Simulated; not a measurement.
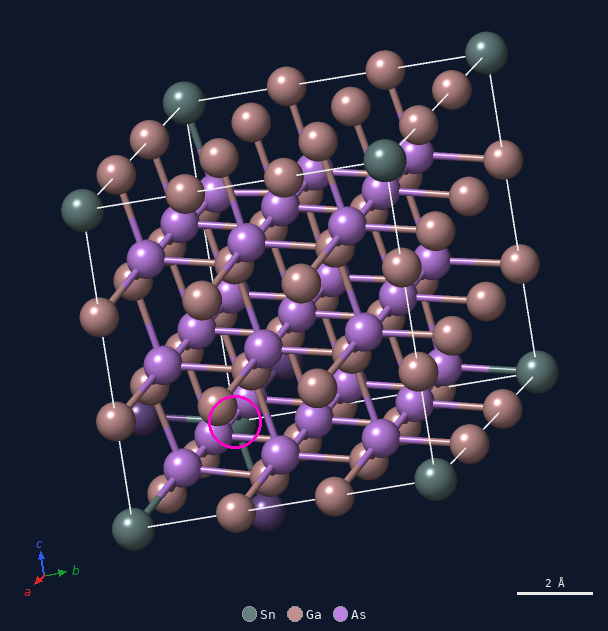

View slightly off an axis, drawn as a ball-and-stick model. The box is the simulation cell; atoms on or close to its faces, edges and corners are drawn wherever they repeat. The neighbours of the ringed atom that lie outside the box are added in fainter colours.

The lattice constants are a = 11.993 Å, b = 11.993 Å, c = 11.993 Å, α = 60.00°, β = 60.00°, γ = 60.00°.

The composition is Ga26SnAs27.

To which lattice type does it belong?

Face-centred cubic.

What is Ga bonded to?

Four As in a tetrahedral arrangement at about 2.4 Å.

Does the bonding give isolated units, chains, sheets or a framework?

The bonds build a three-dimensional framework.

The model was built from a structure as deposited in the Crystallography Open Database, repeated into a supercell with a point defect put in. The atoms were relaxed in a fixed cell with DFT, PBE, plane-wave PAW, scalar-relativistic.

At this level of theory the cell isn't at rest (compressed, at 5 GPa), so its distances can differ from those at equilibrium, the more so the softer the solid.

Cost: the run behind this (54 atoms in its input) took 2.1 min (wall time) on 4 threads of Intel Xeon Platinum 8375C (Ice Lake), with a peak memory of 6 GiB. Launch command: `dft run input.yaml --threads 4 --pin off --max-ram 8192MiB --backend cpu --events-out ev --progress --plain --runs-dir out`. The host was shared, and the program was a development build.
